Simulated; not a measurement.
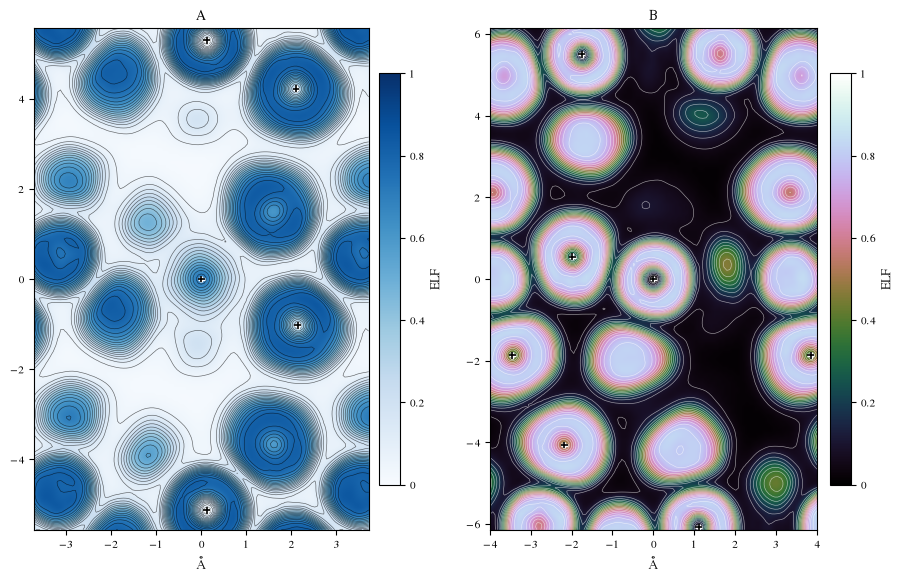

The ELF of 2 systems, each on a plane through atoms (crosses mark nuclei in the plane).

These are results of DFT PBEsol, scalar-relativistic, plane waves, PAW, not measurements.

System 1: ZrO₂, the (110) plane of the calculation cell. Space group P2₁/c; a structure from a database of computed crystals, not necessarily the ambient phase.

```
CELL_PARAMETERS angstrom
-4.25119 0.00000 -5.21492
5.12822 5.21127 -0.00739
5.12822 -5.21127 -0.00739
ATOMIC_POSITIONS crystal
Zr 0.20939 0.44448 0.48772
Zr 0.20939 0.94448 0.98772
Zr 0.70939 0.48772 0.94448
Zr 0.70939 0.98772 0.44448
Zr 0.29061 0.01228 0.55552
Zr 0.29061 0.51228 0.05552
Zr 0.79061 0.05552 0.01228
Zr 0.79061 0.55552 0.51228
O 0.15876 0.69611 0.53268
O 0.15876 0.19611 0.03268
O 0.65876 0.03268 0.69611
O 0.65876 0.53268 0.19611
O 0.97966 0.39439 0.13666
O 0.97966 0.89439 0.63666
O 0.52034 0.36334 0.60561
O 0.52034 0.86334 0.10561
O 0.47966 0.13666 0.89439
O 0.47966 0.63666 0.39439
O 0.02034 0.10561 0.36334
O 0.02034 0.60561 0.86334
O 0.34124 0.46732 0.80389
O 0.34124 0.96732 0.30389
O 0.84124 0.80389 0.96732
O 0.84124 0.30389 0.46732
```

System 2: Zr₇NiO₁₆ (cell with a defect), the (011) plane of the calculation cell. Spin-polarised.

Match each panel to its system.

Panel A is system 2, Zr₇NiO₁₆: the plane holds Ni, Zr and O. Panel B is system 1, ZrO₂: the plane holds Zr and O. Zr–O (2.06 Å): the ELF peaks at about 0.85 in the valence shell of O, 0.6 Å from its nucleus, and drops to about 0.25 between the two atoms (no localised pair shows between them).

Wall times with 24 atoms in the input: PBEsol single point, 2.7 s on 4 threads of Arm Neoverse V2; PBEsol relaxation, 67 s on 4 threads of Intel Xeon 6975P-C (Granite Rapids). Launch command: `dft run input.yaml --threads 4 --pin off --max-ram 10240MiB --backend cpu --events-out ev --progress --plain --runs-dir out`. The times give a sense of scale, and aren't a controlled comparison. The hosts were shared, so the times are rough. The program was a development build.
